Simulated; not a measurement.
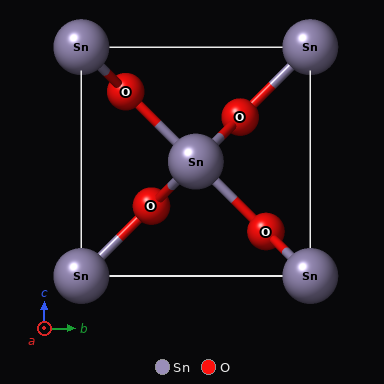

The image is a ball-and-stick drawing of a crystal, viewed along the a axis. The parallelepiped is the conventional unit cell.

Size of the cell: a = 3.203 Å, b = 4.759 Å, c = 5.656 Å, α = 90.00°, β = 122.75°, γ = 90.00°.

Bonds are drawn for O–Sn up to 2.59 Å (cut-off distances).

The composition is SnO2.

**What is O bonded to?**

Each O has three Sn at about 2.1 Å.

**How do the bonded atoms link up through the crystal?**

The bonds build a three-dimensional framework.

The model was built from a structure listed in the Materials Project. The cell was then strained or its atoms displaced on purpose. The atoms were relaxed in a fixed cell with the program, DFT r2SCAN, scalar-relativistic, plane waves, PAW.

The r2SCAN relaxation behind this (6 atoms in its input) needed 3.3 min of wall time on one thread of AMD EPYC (Zen 3), with a peak memory of 0.66 GiB. The host was shared, so the time is rough. The program was a development build.
